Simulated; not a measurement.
System: CuTe, space group Pmmn (No. 59).

The given structure:
```yaml
crystal:
  lattice:
    - [3.15500, 0.00000, 0.00000]
    - [0.00000, 4.09200, 0.00000]
    - [0.00000, 0.00000, 6.95600]
  atoms:
    - { symbol: Cu, position: [0.00000, 0.50000, 0.45270] }
    - { symbol: Cu, position: [0.50000, 0.00000, 0.54730] }
    - { symbol: Te, position: [0.00000, 0.00000, 0.22130] }
    - { symbol: Te, position: [0.50000, 0.50000, 0.77870] }
```

Computed with an electronic-structure code: volume and cell lengths of one structure relaxed by several density functionals; plane waves with PAW datasets, Γ-centred k mesh. All runs: no spin polarisation.

occupations Gaussian; smearing width 0.1 eV.

The space group named is that of the starting cell.

Predict the volume by functional. The cases: LDA; PBE+D3(BJ).

LDA gives 21.27161 Å³/atom, PBE+D3(BJ) 21.32026 Å³/atom.

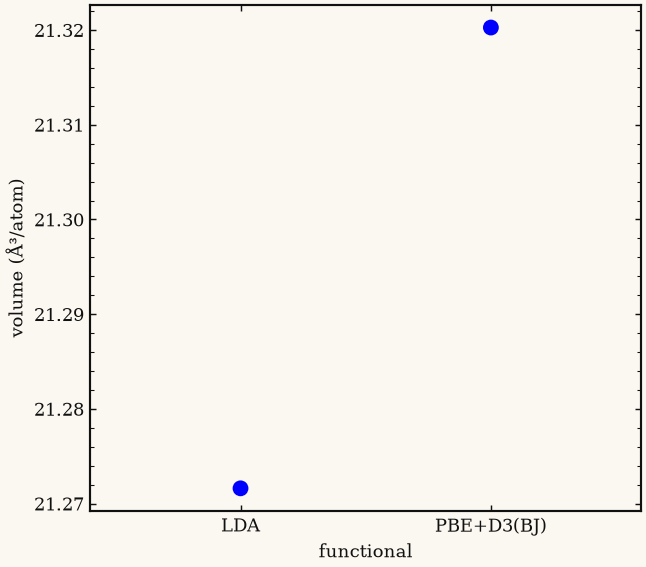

Wall-clock times with 4 atoms in the input, where recorded: PBE+D3(BJ) cell relaxation, 5.6 min; LDA cell relaxation, 6.4 min. They ran on one thread of Arm Neoverse V1. This isn't a like-for-like benchmark. The hosts were shared, and the program was a development build.
